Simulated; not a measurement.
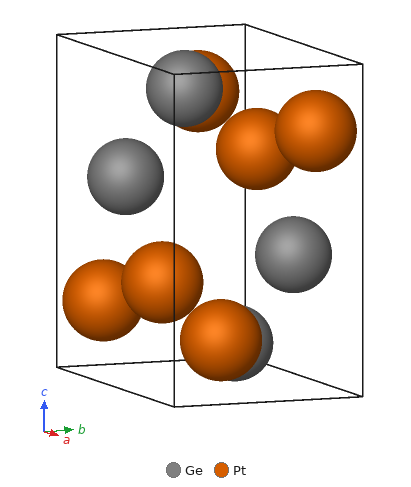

Structure drawing (spheres-only), viewed slightly off an axis. One conventional unit cell is framed, with atoms on its boundary repeated.

GePt, space group Pnma (No. 62), a = 5.829 Å, b = 3.744 Å, c = 6.189 Å, α = 90.00°, β = 90.00°, γ = 90.00°. It goes back to a structure as deposited in the Crystallography Open Database. Earlier steps of the study, as a rule a relaxation of our own, may have changed the cell and positions, so they can lie some per cent off the listed ones. A calculation with the program used it as input.

This one geometry was computed with an electronic-structure code (DFT, plane waves, PAW) at three levels of theory: PBE, r2SCAN and LDA.

Question: Which level gives the highest pressure at this volume, and what does that say about its equilibrium volume?

Answer: Highest: PBE (0.0 GPa), which points to the largest equilibrium volume. Lowest, with the smallest volume: LDA (-10.0 GPa). Levels within 0.5 GPa of each other can't be told apart.

Question: How does the band gap change with the level of theory?

Answer: All levels give a metal.

Question: Collect the results in a table.

Answer:
| level | cutoff (eV) | k-mesh of the run's cell | gap (eV) | pressure (GPa) |
| --- | --- | --- | --- | --- |
| PBE | 420 | 6×10×6 | metal | 0.0 |
| r2SCAN | 500 | 6×10×6 | metal | -4.7 |
| LDA | 420 | 6×10×6 | metal | -10.0 |

Gaps are taken on the k-mesh, the band path or extra points of each run.

Wall time of the runs with 8 atoms in the input: LDA single point, 2.8 min; PBE single point, 2.9 min; r2SCAN single point, 4.8 min. They ran on 2 threads of Arm Neoverse V2. Launch command: `dft run input.yaml --threads 2 --pin off --max-ram 5120MiB --backend cpu --events-out ev --progress --plain --runs-dir out`. Each time covers all that its run computed. The hosts were shared, so the times are rough. The program was a development build.
